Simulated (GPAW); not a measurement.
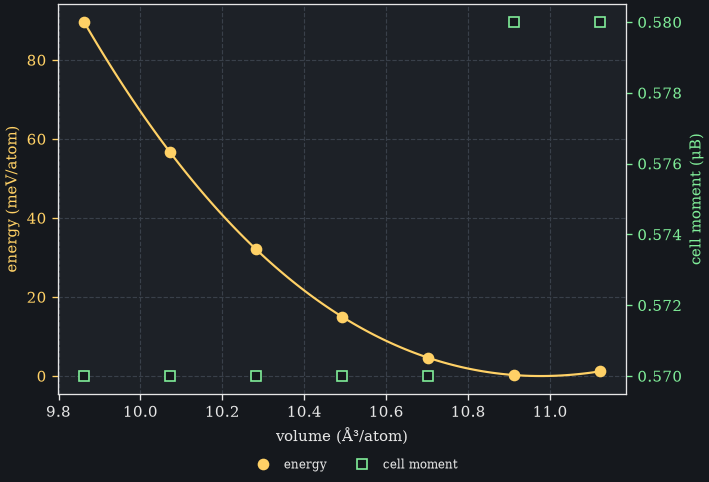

Plotted: energy and cell moment against volume for Ni, space group Fm-3m (No. 225).

Starting cell:
```xyz
1
Lattice="0.0000 1.7376 1.7376 1.7376 0.0000 1.7376 1.7376 1.7376 0.0000" Properties=species:S:1:pos:R:3 pbc="T T T"
Ni    0.0000    0.0000    0.0000
```

Method: PAW DFT in plane waves, on a grid or in atomic orbitals, collinear spins; energies at scaled volumes of the given cell, shape and fractions fixed, counted from the fit's minimum, third-order Birch-Murnaghan fit (GPAW 26.7.0). Level: vdW-DF-cx, collinear spin.

k mesh 11×11×11; occupations Fermi–Dirac; smearing width 0.05 eV; potentials GPAW PAW data sets (gpaw data 1.2.1); wave cutoff 600 eV; program settings basis pw.

Give the values behind the plot as a table.

| volume (Å³/atom) | energy (meV/atom) | cell moment (μB) |
| --- | --- | --- |
| 9.86 | 89.58 | 0.57 |
| 10.07 | 56.63 | 0.57 |
| 10.28 | 32.07 | 0.57 |
| 10.49 | 15.02 | 0.57 |
| 10.70 | 4.67 | 0.57 |
| 10.91 | 0.22 | 0.58 |
| 11.12 | 1.20 | 0.58 |

The vdW-DF-cx equation of state behind this needed 1.9 min of wall time on one thread of Arm Neoverse V1. The host was shared, so the time is rough.
